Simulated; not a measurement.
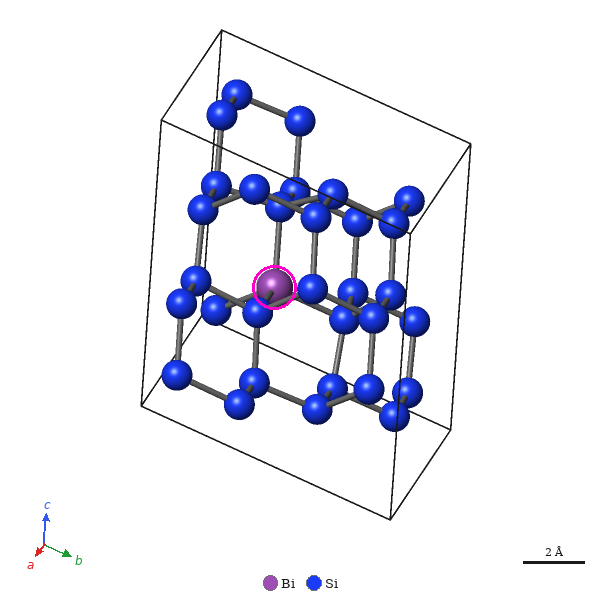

We look at a ball-and-stick model of the crystal slightly off an axis. One supercell is framed, with atoms on its boundary repeated. The host is Si, in a cell of 32 sites, and the cell carries a charge of -1. A ring marks the defect's site.

Which defect is modelled here, and what are its neighbours?

Bismuth on a silicon site (a substitutional impurity). It is bonded to four Si in a tetrahedral arrangement at about 2.6 Å.

The atoms were relaxed in the host's cell with DFT PBEsol, scalar-relativistic, plane waves, PAW.

The PBEsol relaxation behind this (32 atoms in its input) took 11 s of wall time on 8 threads of Arm Neoverse V1, with a peak memory of 1 GiB. The machine was shared, and the program was a development build.
